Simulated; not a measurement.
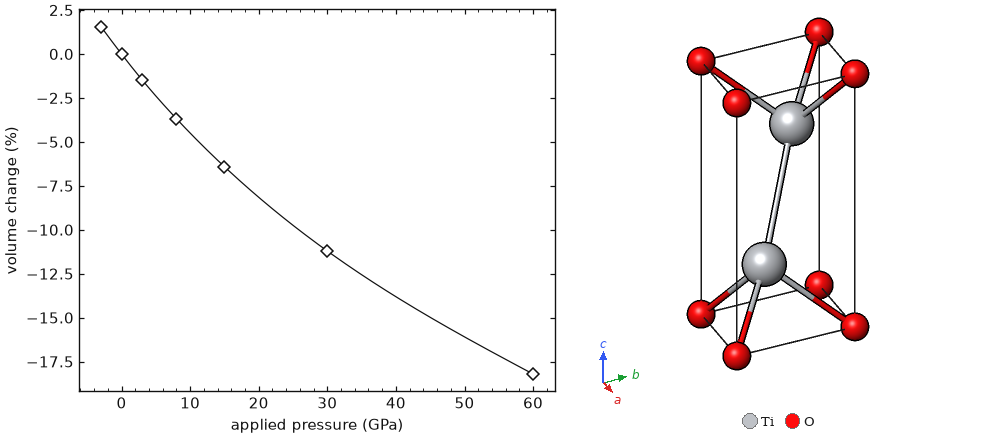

Caption: Volume change against applied pressure for Ti₂O, space group P-3m1 (No. 164). The conventional cell is drawn beside the plot.

The volume change falls from 1.56 % at applied pressure −3 GPa to −18.21 % at 60 GPa. The solid is metallic at every point.

Method: volume, enthalpy and cell of a crystal along a series of hydrostatic pressures at zero temperature, keeping its symmetry; changes are against the given cell; the k mesh follows the cell and the gap; plane waves with PAW datasets, Γ-centred k mesh. Level: r2SCAN, no spin polarisation.

```json
{"setting": "wave cutoff", "value": "500 eV"}
{"setting": "occupations", "value": "Gaussian"}
{"setting": "k mesh at zero pressure", "value": "18×18×10"}
{"setting": "smearing width at zero pressure", "value": "0.1 eV"}
```

Cell as given: a = 2.951 Å, b = 2.951 Å, c = 4.814 Å, α = 90.00°, β = 90.00°, γ = 120.00°; 3 atoms.

Caveats: no spin polarisation, a magnetic state may lie lower.

Run times: 7 timed runs behind this (inputs of 3 atoms) needed 51 s to 2.9 min of wall time each (median 57 s), on one thread of Intel Xeon 6975P-C (Granite Rapids) or Intel Xeon Platinum 8259CL (Skylake/Cascade Lake). Among them: r2SCAN cell relaxation, 2.9 min. The hosts were shared, and the program was a development build.
